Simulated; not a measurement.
System: BaMg₂P₂, space group P-3m1 (No. 164), 5 atoms in the cell, relaxed with r2SCAN.

```cif
data_structure
_symmetry_space_group_name_H-M 'P-3m1'
_symmetry_Int_Tables_number 164
_cell_length_a 4.3678
_cell_length_b 4.3678
_cell_length_c 7.6063
_cell_angle_alpha 90.000
_cell_angle_beta 90.000
_cell_angle_gamma 120.000
_cell_volume 125.67
loop_
_atom_site_label
_atom_site_type_symbol
_atom_site_symmetry_multiplicity
_atom_site_Wyckoff_symbol
_atom_site_fract_x
_atom_site_fract_y
_atom_site_fract_z
_atom_site_occupancy
Ba1 Ba 1 a 0.00000 0.00000 0.00000 1
Mg1 Mg 2 d 0.66667 0.33333 0.37761 1
P1 P 2 d 0.66667 0.33333 0.72256 1
```

Computed with an electronic-structure code: PBE, built-in PAW set, no spin polarisation, no spin-orbit coupling, 12×12×4 k mesh, 420 eV cutoff.

Predict the main features of the density of states.

There is a gap; over the k points computed it is 1.17 eV (indirect; the smallest direct gap on the k mesh is 1.78 eV). Within the window shown, the tallest peak of the filled states lies 1.0 eV under the valence-band top, at about 5.9 states per eV and cell.

LDA, GGA and most meta-GGA functionals understate gaps. The cell comes from a database of computed structures, and whether it is the stable form of this composition wasn't checked.

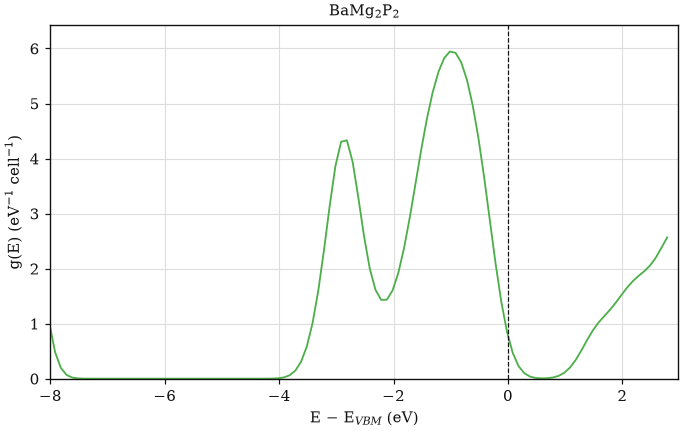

Density of states. Energies are counted from the top of the valence band. The DOS curve is built from the levels of the k mesh with Gaussians 0.55 eV wide, which also blur the band edges; ripples of that width can come from the mesh.

Run time: the PBE band structure behind this (5 atoms in its input) took 4.9 s of wall time on 4 threads of Arm Neoverse V2. Launch command: `dft run input.yaml --threads 4 --pin off --max-ram 5529MiB --backend cpu --events-out ev --progress --plain --runs-dir out`. The host was shared, so the time is rough. The program was a development build.
